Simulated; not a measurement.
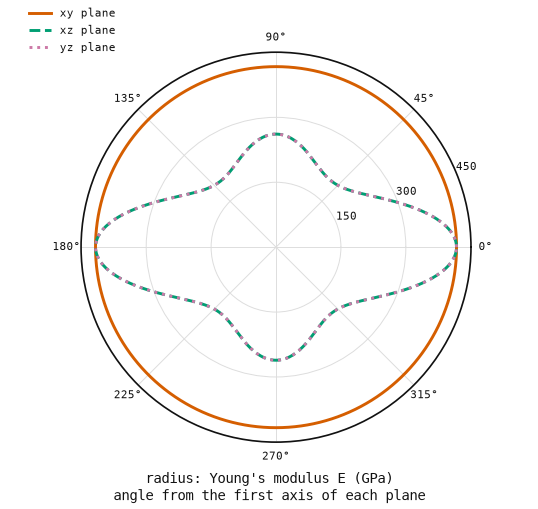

The figure shows the Young's modulus as a function of direction in the xy, xz and yz planes.

Computed with an electronic-structure code: elastic stress-strain coefficients at zero temperature from small strains of the given cell, Voigt order xx yy zz yz xz xy, Cartesian axes of the cell vectors; plane waves with PAW datasets, Γ-centred k mesh. Level: PBE, no spin polarisation.

Q: For which of these solids was it computed?
A. Ge₂Pt, Pnnm (No. 58), 18.3 Å³/atom, ions relaxed
B. SnO, P4/nmm (No. 129), 19.0 Å³/atom, ions relaxed
C. MgB₂, P6/mmm (No. 191), 9.6 Å³/atom, ions relaxed

A: C, MgB₂: E along x, y, z: 417, 417, 261 GPa. The others give: Ge₂Pt, E along x, y, z: 99.2, 142, 46.6 GPa; SnO, E along x, y, z: 14.7, 14.7, 19.4 GPa.

For Ge₂Pt, limits of the calculation: metal sensitive to the k mesh.

For MgB₂, limits of the calculation: metal sensitive to the k mesh.

For SnO, limits of the calculation: a crossing between the sampled k points may be missed.

Cost: 3 timed runs behind this (PBE elastic-constant; inputs of 3 to 6 atoms) needed 8.9 to 43 min of wall time each, on 1 to 2 threads of AMD EPYC 7R43 (Zen 3) or Intel Xeon at 2.5 GHz (Skylake/Cascade Lake). The hosts were shared with other jobs. The program was a development build.
